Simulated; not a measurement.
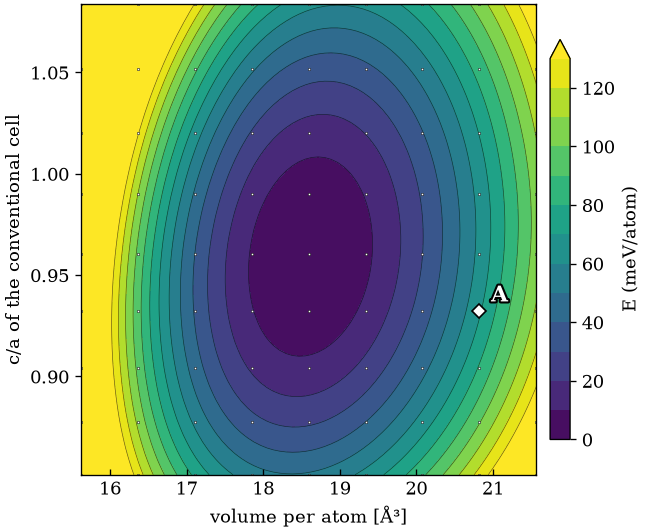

YSi2 (P6/mmm, No. 191; 3 atoms in the cell). 
- The energy is mapped over volume and the cell's shape.
- First axis: volume per atom. Second axis: c/a of the conventional cell.
- Nothing is relaxed (symmetry fixes all fractional coordinates).
- The grid has 9 × 9 points.
- Points are written as (first, second).
- All energies are given in meV/atom relative to the lowest grid point.
- Computed with an electronic-structure code, DFT PBEsol, scalar-relativistic, plane waves, PAW. Settings: cutoff 420 eV, k-mesh 12×12×12, methfessel-paxton smearing 0.35 eV, no spin polarisation.

Drawn: filled contours, dots at the grid points, one colour for all values above the top of the scale, the point A. Between grid points the surface is interpolated.

Q: Which way does the force act at A, and how strong is it?

A: A, at (20.82 Å³, 0.932), is not a stationary point. The computed force is 52 meV/atom for each Å³ towards smaller values of volume per atom and 330 meV/atom for each unit towards larger values of c/a of the conventional cell.

Timing: the run behind this (3 atoms in its input) took 6.3 min on one thread of Arm Neoverse V2. Command: `dft run input.yaml --threads 1 --pin off --max-ram 2048MiB --backend cpu --events-out ev --progress --plain --runs-dir out`. The host was shared, and the program was a development build.
